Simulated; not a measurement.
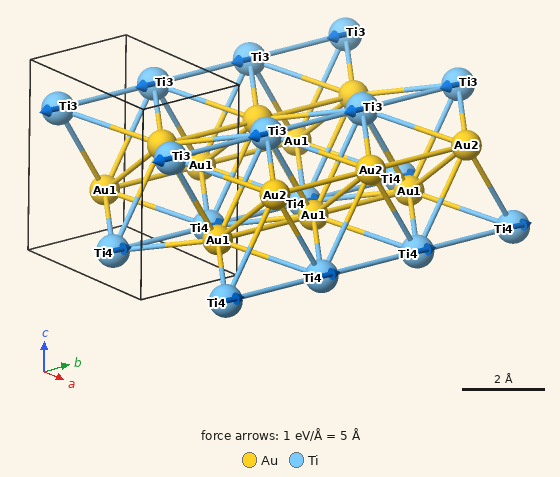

A changed version of a crystal of TiAu (built on the TiAu-type type), with the computed forces as blue arrows. Besides, the cell is strained by +1.5 % along [0 2 1], −1.5 % along [0 2 −1], none along the third axis (volume 0.0 %). Style: ball-and-stick. Shown: the cell of the calculation, repeated 2 × 3 × 1 with one cell outlined, from a free direction.

Computed with DFT PBE, spin-orbit coupling, plane waves, PAW. (plane-wave cutoff 420 eV; k-point mesh 8 × 12 × 8; occupations gaussian; smearing width 0.05 eV; spin-orbit)

> Describe the distortion and the response.

The atoms keep their fractional coordinates. No relaxation follows. It costs 3.0 meV per atom. The pressure goes from 0.0 to 0.1 GPa. The principal stresses (compression positive) are 2.1 GPa along [0 3 −2], −1.8 GPa along [0 2 1], none along the third axis. The largest forces, 0.12 eV/Å, act on Ti3 and Ti4; on Ti3 it points along −b. Both are metals. Near-neighbour distances before and after: Au–Ti 2.897 → 2.859 to 2.935 Å, Au–Ti 2.839 → 2.801 to 2.877 Å, Au–Ti 2.825 → 2.816 to 2.835 Å. The space group (tolerance 0.01 Å) goes from Pmma (No. 51) to P2_1/m (No. 11).

Wall times with 4 atoms in the input: PBE single point with spin-orbit coupling, 98 s; PBE fixed-volume relaxation with spin-orbit coupling, 3.3 min. They ran on 4 threads of Arm Neoverse V2. The times give a sense of scale, and aren't a controlled comparison. The hosts were shared with other jobs. The program was a development build.
